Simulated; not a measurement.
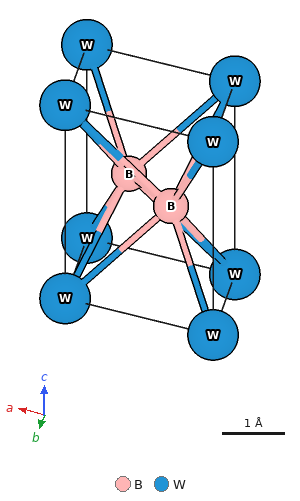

Lattice vibrations of solid B2W, space group P6/mmm (No. 191), at the zone centre. A ball-and-stick model of the cell of the calculation, seen from a free direction.

These are results of an electronic-structure code, DFT LDA, scalar-relativistic, plane waves, PAW, not measurements.

The input:
```yaml
crystal:
  lattice:
    - [2.9870380023, 0.0, 0.0]
    - [-1.4935190012, 2.5868507921, 0.0]
    - [0.0, 0.0, 3.3099090555]
  atoms:
    - { symbol: B, position: [0.3333333333, 0.6666666667, 0.5] }
    - { symbol: B, position: [0.6666666667, 0.3333333333, 0.5] }
    - { symbol: W, position: [0.0, 0.0, 0.0] }
basis:
  ecutwfc: 420
kpoints:
  mp_grid: { grid: [18, 18, 12] }
hamiltonian:
  xc: lda
scf:
  occupations: { method: fermi_dirac, width: 0.15 }
output:
  eigenvalues: true
phonons:
  method: dfpt
  eigenvectors: true
```

Launched with:
```bash
dft run input.yaml --threads 1 --pin off --max-ram 3072MiB --backend cpu --events-out ev --progress --plain --runs-dir out
```

The frequencies depend somewhat on the k-mesh and the smearing.

Q: List the optical modes.

A: The calculation's cell holds 3 atoms, so there are 6 optical modes, in 4 levels. The optical modes span E₁u + A₂u + B₁g + E₂g. No level is unstable.

```tsv
level	symmetry	frequency (cm⁻¹)	activity
1	E₁u	234	infrared-active
2	A₂u	441	infrared-active
3	B₁g	522	silent
4	E₂g	875	Raman-active
```

In this calculation the crystal has no gap, so free carriers would screen its infrared response.

The modes drawn as arrows (one member of each degenerate set):

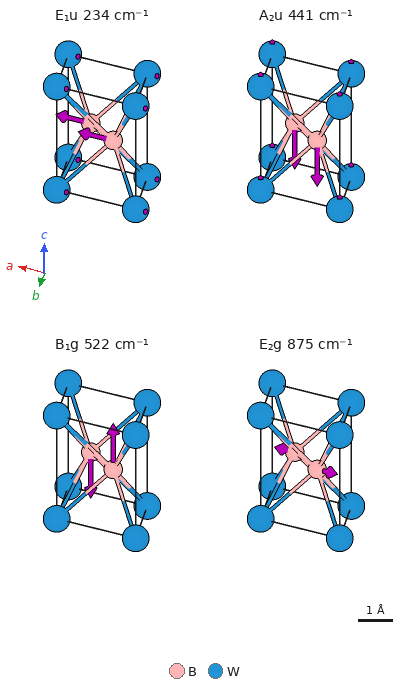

A run of the LDA phonon calculation behind this took 90 s of wall time on one thread of Arm Neoverse V1, with a peak memory of 0.97 GiB. The host was shared, so the time is rough. The program was a development build.
